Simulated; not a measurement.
# SnIr (P6_3/mmc): single point with HF

Aim: the single point of SnIr with HF.

Program: an electronic-structure code. These are calculated values, not measurements. Logs are shortened: lines on timing, memory, paths and dates and some standing lists are left out, and cuts for length are marked.

**1. The structure**

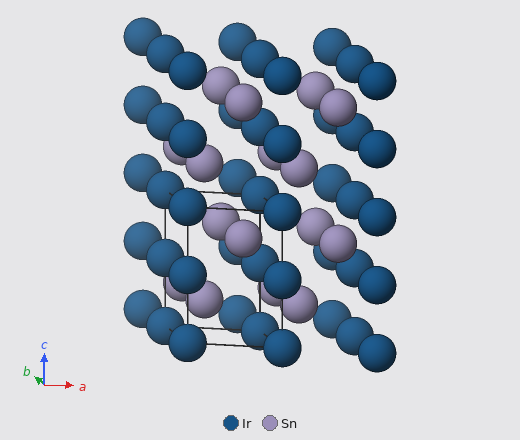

The structure, seen slightly off an axis (iridium blue, tin purple).

**2. Single point, HF**

input reads:

```
crystal:
  lattice:
    - [3.98, 0.0, 0.0]
    - [-1.99, 3.4467811071, 0.0]
    - [0.0, 0.0, 5.556]
  atoms:
    - { symbol: Ir, position: [0.0, 0.0, 0.5] }
    - { symbol: Ir, position: [0.0, 0.0, 0.0] }
    - { symbol: Sn, position: [0.6666666667, 0.3333333333, 0.75] }
    - { symbol: Sn, position: [0.3333333333, 0.6666666667, 0.25] }
hamiltonian:
  xc: hf
  pseudopotentials: { kind: paw }
kpoints:
  mp_grid: { grid: [4, 4, 3] }
scf:
  occupations: { method: fermi_dirac, width: 0.05 }
output:
  forces: true
  stress: true
  eigenvalues: true
  write_density: true
  write_potential: true
  elf: true
  volumetric_format: npy
```

Potentials or basis: built-in PAW.

What it wrote:

```text
Warning: output.stress: scf.convergence.dr2_threshold = 1e-7 eV (the SCF's general default) is looser than the 4e-10 eV advised for a printed stress (1e-10 eV for each atom of the cell: 4). What an SCF threshold leaves in a stress goes as its square root, and in the free energy as the threshold itself, and one threshold admits the most on a small cell: of the crystals measured, under no hybrid functional and no lock of the moments, on runs that ended without the residual-converged pass, on stresses that held no estimate of that error, the worst erred by over 100 MPa in a component at 1e-7 eV an atom and by under 5 at 1e-10. Set scf.convergence.dr2_threshold to 4e-10 eV or tighter. The threshold is an SCF's pass mark: one that does not reach it within its budget of iterations ends unconverged, or closes short of it on a stop that the run arms, and scf.convergence.dr2_threshold's page says what that costs each kind of run
Warning: output.stress: scf.exx.energy_threshold = 1e-6 eV is looser than the 4e-8 eV advised for a stress under a hybrid functional (1e-8 eV for each atom of the cell: 4). Every SCF of the exchange loop can meet its threshold on dr2 while the loop round them stops early: no threshold on dr2 bounds what that leaves in the stress. Set scf.exx.energy_threshold to 4e-8 eV or tighter. The threshold is the loop's pass mark: a loop that does not reach it within its budget of cycles ends unconverged, and scf.exx.energy_threshold's page has the law
GPUs: using 1 of 1 available (devices: 1).
Engine: dft, x86_64-unknown-linux-gnu
Pseudopotentials: kind: paw
Pseudopotential: Ir, paw, valence charge 17, recommended cutoff 420 eV (normal), Ir.paw
Pseudopotential: Sn, paw, valence charge 14, recommended cutoff 420 eV (normal), Sn.paw
Functional definition: HF
  exchange = exact_x
  correlation = 0
device memory: the entry about to start is reckoned to put 0.9 GiB on a device that reports 45.3 GiB free (of which the cap on the GPU budget leaves the run 18.0 GiB)
GPU FFT provider: cuFFT
GPU libraries: cuBLAS 13.8.2, cuFFT 12.4.0, cuSOLVER 12.3.4
Crystal: 4 atoms, lattice volume = 76.218 Å³
Basis set: ecut = 420 eV, 1519 PW (Γ)
Bands: 38, of which v1, the nominal top of the filled ones, is band 31 counted from 1 (30 counted from 0)
Symmetry: 24 space group operations
Space group: P63/mmc (ITA 194), of the structure as read, at distance tolerance 4.2e-5 Å
k-points: 8 of 48
Non-local potential: Ir, projectors of the file, l = 0: 3, l = 1: 2, l = 2: 2, l = 3: 1
Non-local potential: Sn, projectors of the file, l = 0: 2, l = 1: 2, l = 2: 2, l = 3: 2
PAW form: soft (Blöchl's): semilocal exchange-correlation on the pseudo side does not see the compensation charge
PAW frozen core: Ir, regenerated for the run's functional, and the local potential with it (the file was generated under x = pbe(κ = 0.804, μ = 0.2195149727645171), c = pbe(β = 0.06672455060314922))
PAW frozen core: Sn, regenerated for the run's functional, and the local potential with it (the file was generated under x = pbe(κ = 0.804, μ = 0.2195149727645171), c = pbe(β = 0.06672455060314922))
PAW one-centre angular grid: Ir, 590 points (default); XC on 64 Gauss nodes
PAW one-centre angular grid: Sn, 590 points (default); XC on 64 Gauss nodes
Initial density: superposition of atomic densities (neutral atoms: chi_scale 0, normalization atom), corrected by the library's trained network
Initial wavefunctions: pseudopotential atomic-orbital guess
GPU buffer pool allocated for 29160 grid points (all kernels)
GPU transforms: local potential and band sums: pruned to the plane-wave sphere, on 25×27×40
Functional: x = pbe(κ = 0.804, μ = 0.2195149727645171), c = none, warm-up for x = 0 pbe(κ = 0.804, μ = 0.2195149727645171) + 1 exact, c = none
SCF iter   1: F=—  HF=-35514.450760 eV  |F-HF|=—  |Δ(HF+E_count)|=         —  Δρ=2.02e-2  dr2=3.32e-1  ethr=1.77e-3  ⟨swp⟩=7.6  Hψ=1307  notcnv=0
preconditioner: auto → none  [insulator: Δε(μ)=0.540 eV  Ē_g=15.650 eV  σ=0.050 eV  W_gap=0.77  n_scr=22 (ndim 8)  ℏωp=28.8 eV  f_vac=0.004  D(μ)=2.12/eV (n_scr^D=20)]
iter 2 solved again at ethr=3.42e-5 eV; its pass at ethr=5.35e-4 eV (dr2=2.12e-2 eV) is discarded
SCF iter   2: F=—  HF=-35514.376114 eV  |F-HF|=—  |Δ(HF+E_count)|=   7.46e-2  Δρ=4.91e-3  dr2=2.10e-2  ethr=3.42e-5  ⟨swp⟩=4.0  Hψ=1294  notcnv=0  defer=3
SCF iter   3: F=—  HF=-35514.372741 eV  |F-HF|=—  |Δ(HF+E_count)|=   3.37e-3  Δρ=8.81e-4  dr2=4.96e-4  ethr=3.39e-5  ⟨swp⟩=3.8  Hψ=724  notcnv=0  defer=1
SCF iter   4: F=—  HF=-35514.372958 eV  |F-HF|=—  |Δ(HF+E_count)|=   2.17e-4  Δρ=1.37e-4  dr2=6.95e-6  ethr=8.00e-7  ⟨swp⟩=3.6  Hψ=710  notcnv=0  defer=1
SCF iter   5: F=—  HF=-35514.372969 eV  |F-HF|=—  |Δ(HF+E_count)|=   1.16e-5  Δρ=4.26e-5  dr2=5.73e-7  ethr=1.12e-8  ⟨swp⟩=4.2  Hψ=915  notcnv=0  defer=1
SCF iter   6: F=—  HF=-35514.372970 eV  |F-HF|=—  |Δ(HF+E_count)|=   7.33e-7  Δρ=8.25e-6  dr2=5.19e-8  ethr=9.24e-10  ⟨swp⟩=4.2  Hψ=804  notcnv=0  defer=1
SCF iter   7: F=—  HF=-35514.372970 eV  |F-HF|=—  |Δ(HF+E_count)|=   9.99e-9  Δρ=2.38e-6  dr2=3.73e-9  ethr=8.38e-11  ⟨swp⟩=3.6  Hψ=671  notcnv=0  defer=1
SCF iter   8: F=-35514.372970 eV  HF=-35514.372970 eV  |F-HF|=2.91e-11  |Δ(HF+E_count)|=  6.18e-10  Δρ=4.79e-7  dr2=9.08e-11  ethr=6.01e-12  ⟨swp⟩=4.0  Hψ=680  notcnv=0  defer=1
SCF 1 converged in 8 iterations: F = -35514.372970 eV  dr2 = 9.08e-11
[... 97 lines left out ...]
preconditioner: auto → none  [insulator: Δε(μ)=1.593 eV  Ē_g=15.835 eV  σ=0.050 eV  W_gap=0.50  n_scr=22 (ndim 8)  ℏωp=21.7 eV  f_vac=0.006  D(μ)=1.25/eV (n_scr^D=2)]
SCF iter   2: F=—  HF=-35536.281102 eV  |F-HF|=—  |Δ(HF+E_count)|=   3.59e-6  Δρ=4.65e-5  dr2=1.00e-6  ethr=5.26e-10  ⟨swp⟩=4.6  Hψ=847  notcnv=0
SCF iter   3: F=—  HF=-35536.281104 eV  |F-HF|=—  |Δ(HF+E_count)|=   2.12e-6  Δρ=1.20e-5  dr2=3.87e-8  ethr=4.79e-10  ⟨swp⟩=4.8  Hψ=840  notcnv=0
SCF iter   4: F=-35536.281104 eV  HF=-35536.281104 eV  |F-HF|=2.98e-9  |Δ(HF+E_count)|=   6.55e-9  Δρ=2.40e-6  dr2=5.26e-9  ethr=4.39e-11  ⟨swp⟩=4.8  Hψ=888  notcnv=0  defer=1
SCF 7 converged in 4 iterations: F = -35536.281104 eV  dr2 = 5.26e-9
  Residual-converged pass: ⟨swp⟩=3.0  Hψ=566  notcnv=0  max |occ|·‖R‖ = 2.4e-6 eV (tolerance 2.4e-6 eV)  dr2=5.27e-9  dr2_onsite=2.89e-10  max |Δocc| = 1.7e-23
hybrid outer 6: dexx = +1.801e-5 eV, tail = 2.11e-7 eV, Δε = 4.46e-3 eV (about 6.20e-4 eV left of the loop's levels)
GPU FFT provider: cuFFT
GPU libraries: cuBLAS 13.8.2, cuFFT 12.4.0, cuSOLVER 12.3.4
GPU buffer pool allocated for 29160 grid points (all kernels)
GPU transforms: local potential and band sums: pruned to the plane-wave sphere, on 25×27×40
Exchange kernel: α = 1.0000, full range, Wigner–Seitz truncation, v(0) = 8165.8739 eV·Å³, q-mesh 4×4×3, nearest image of the exchange supercell L = 15.92 Å, pair-density grid 24×24×30, without the augmentation charges, whose exchange is taken in its separable form by FFT convolution over the k-point mesh (sized by the pseudopotential files, 24×24×40 at the most), smooth part of the exact exchange by density-matrix convolution in up to 1.58 GiB of GPU memory as planned if the GPU has room (build and FFT work areas not counted)
Frozen-core exchange: fock
SCF iter   1: F=—  HF=-35536.281104 eV  |F-HF|=—  |Δ(HF+E_count)|=         —  Δρ=5.33e-6  dr2=1.43e-8  ethr=7.90e-10  ⟨swp⟩=5.9  Hψ=789  notcnv=0
SCF iter   2: F=-35536.281104 eV  HF=-35536.281104 eV  |F-HF|=9.68e-10  |Δ(HF+E_count)|=   1.99e-9  Δρ=2.75e-6  dr2=1.73e-9  ethr=1.66e-11  ⟨swp⟩=4.8  Hψ=734  notcnv=0  defer=1
SCF 8 converged in 2 iterations: F = -35536.281104 eV  dr2 = 1.73e-9
  Residual-converged pass: ⟨swp⟩=2.6  Hψ=547  notcnv=0  max |occ|·‖R‖ = 2.3e-6 eV (tolerance 2.4e-6 eV)  dr2=1.73e-9  dr2_onsite=9.51e-11  max |Δocc| = 4.7e-23
hybrid outer 7: dexx = +1.290e-8 eV, tail = 7.07e-9 eV, Δε = 1.16e-4 eV (about 6.41e-5 eV left of the loop's levels), ΔF = 1.85e-17 eV/Å (tail 3.32e-17)
hybrid SCF converged: 7 outer / 39 inner (+8 warm-up), last move |dexx| = 1.29e-8 eV, tail = 7.07e-9 eV
Stability not checked: this state was not tested for a lower state beside it, because the functional holds exact exchange (a hybrid, or Hartree-Fock), whose exchange loop this test does not read (fock_operator; see scf.lower_state_search)
Free energy (F): -35536.281104 eV
Frozen-core exchange: fock
Harris-Foulkes:  -35536.281104 eV  (|F-HF|=9.68e-10)
Internal energy: -35536.272440 eV  (E = F + TS)
E sigma→0 (E₀):  -35536.276772 eV
Entropy (-TS):   -0.008664 eV (-2.166 meV/atom)
Fermi energy:    17.503232 eV
--- Per-component energies (eV) ---
  E_band       = -923.754860
  E_kinetic    = 1629.364808
  E_local      = -4442.791611  (includes V_loc(G=0)·N_el)
  E_nonlocal   = 78.414741
  E_hartree    = 2162.669593
  E_xc         = 0.000000
  E_vxc        = 0.000000  (∫ρ·V_xc dr)
  E_exx        = -858.827299  (= α·E_x^exact, valence–valence)
  E_paw        = -26790.007224  (= ΣΔE_a)
  E_vpaw       = -796.427140  (= ΣTr[D̂ρ^β])
  E_aug_tail   = 0.000102  (compensation charges beyond the density's cutoff)
  E_ewald      = -7300.517112
  E_core_change = -14.578439  (= ΣΔE_core)
  E_smearing   = -0.008664  (= −TS)
  E_closure    = 0.000000  (closes the sum)
  Σ components = -35536.281104   (vs F -35536.281104, Δ=0.00e0)
--- Forces (eV/Å), atoms counted from 1 ---
  atom   1  Ir    -0.00000000     0.00000000     0.00000000
  atom   2  Ir     0.00000000     0.00000000    -0.00000000
  atom   3  Sn     0.00000000     0.00000000    -0.00000000
  atom   4  Sn     0.00000000    -0.00000000     0.00000000
  max |Σ_I F_I| component: 1.16e-17 eV/Å
--- Stress (GPa, compression-positive) ---
        1.171064       0.000000      -0.000000
        0.000000       1.171064      -0.000000
       -0.000000      -0.000000      13.280804
  P = ⅓ Tr σ = 5.2076 GPa (52.076 kbar)
--- Band table (eV; the first three rows and the last of 8) ---
  k-point 0: bands = ["-91.9937", "-91.9631", "-44.1908", "-43.8963", "-43.8963", "-43.8457", "-43.8457", "-43.5669", "-14.4286", "-14.4286", "-14.3555", "-14.3494", "-14.3340", "-14.3340", "-14.2898", "-14.2898", "-14.2885", "-14.2885", "-0.1134", "7.0425", "7.1659", "8.7326", "8.7326", "8.7803", "9.5844", "9.5844", "11.2804", "11.2804", "13.9591", "13.9591", "23.4865", "23.4865", "24.7152", "26.2215", "27.0109", "29.5331", "29.5331", "29.8210"]
  k-point 1: bands = ["-91.9857", "-91.9707", "-44.0366", "-43.8833", "-43.8833", "-43.8566", "-43.8566", "-43.7227", "-14.3952", "-14.3952", "-14.3532", "-14.3502", "-14.3350", "-14.3350", "-14.3128", "-14.3128", "-14.2991", "-14.2991", "0.8009", "3.3580", "9.4138", "9.4138", "9.8058", "10.1640", "10.1640", "10.4070", "10.6695", "10.6695", "12.1289", "12.1289", "22.7946", "24.6211", "25.9569", "25.9569", "27.5427", "28.9561", "28.9561", "30.0220"]
  k-point 2: bands = ["-91.9948", "-91.9652", "-44.1941", "-43.8966", "-43.8962", "-43.8614", "-43.8522", "-43.5684", "-14.4090", "-14.3936", "-14.3683", "-14.3437", "-14.3324", "-14.3048", "-14.3023", "-14.3018", "-14.2909", "-14.2770", "1.2445", "5.4630", "8.5011", "8.5226", "8.7575", "8.8446", "9.9574", "10.7761", "11.3834", "11.7721", "13.4177", "14.0488", "17.5032", "20.8398", "22.9767", "25.7693", "27.3080", "27.8430", "29.2902", "30.7044"]
  k-point 7: bands = ["-91.9882", "-91.9728", "-44.0393", "-43.8891", "-43.8836", "-43.8699", "-43.8696", "-43.7269", "-14.4013", "-14.3832", "-14.3816", "-14.3298", "-14.3254", "-14.3116", "-14.2857", "-14.2852", "-14.2814", "-14.2702", "4.1248", "4.7115", "7.8867", "8.2020", "9.2330", "9.9558", "10.1734", "10.8511", "11.4681", "12.2891", "12.3882", "13.3386", "15.0013", "18.9731", "19.8789", "22.2666", "26.5247", "28.5876", "30.9987", "30.9992"]
```

It took 31 s on 1 × NVIDIA H100 80GB HBM3 with 2 threads of AMD EPYC 7R13 (Zen 3), shared host; peak memory 1.9 GiB.

What came out:

```yaml
Free_energy: -35536.2811 eV
Pressure: 5.2 GPa
Band_gap_on_the_k_mesh: none (metal or under the smearing width)
```

Stress tensor (GPa, compression positive):
```
 1.17  0.00  0.00
 0.00  1.17  0.00
 0.00  0.00 13.28
```

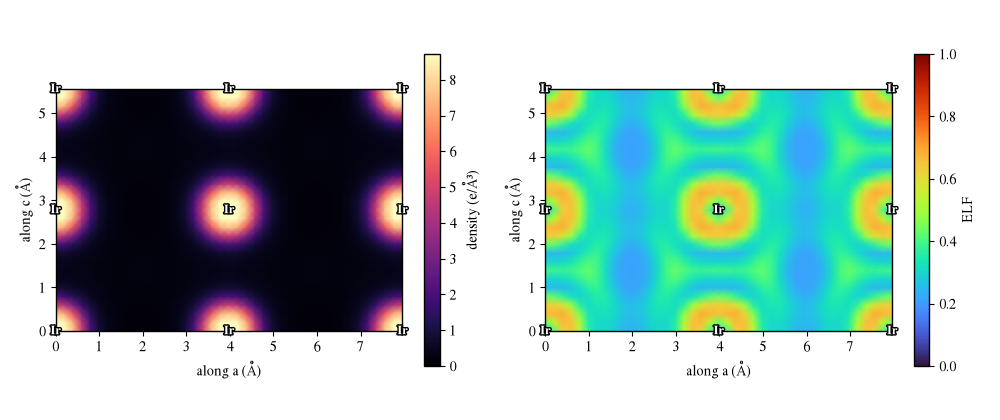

Density (left) and ELF (right) in the ac plane at y = 0.000 (fractional), which holds Ir. Only atoms in the plane are labelled. Both are smooth PAW fields of the valence electrons: close to the nuclei they are not physical.

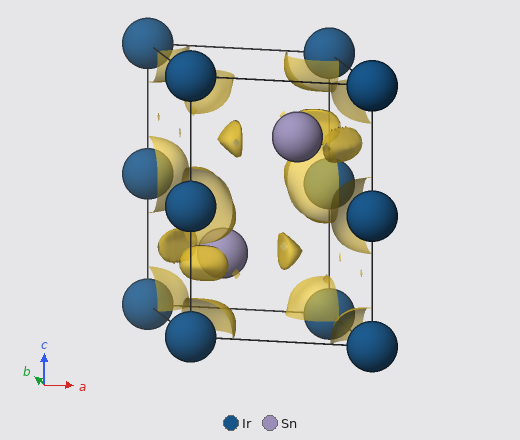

Surface of ELF = 0.42, just under the lower of the main maxima, in one cell; it is cut at the cell's faces.

ELF peaks at 0.48 between the atoms, 1.4 Å from Sn.

Caveat: the k mesh is coarse (spacing up to 0.46 Å⁻¹), so the values aren't converged, least of all with exact exchange; the PAW data sets come from PBE, with cores solved anew for the run's functional, which leaves a small shift of forces and pressure; the thresholds are loose for stress. The run has no spin-orbit coupling, so splittings on Ir are missing.
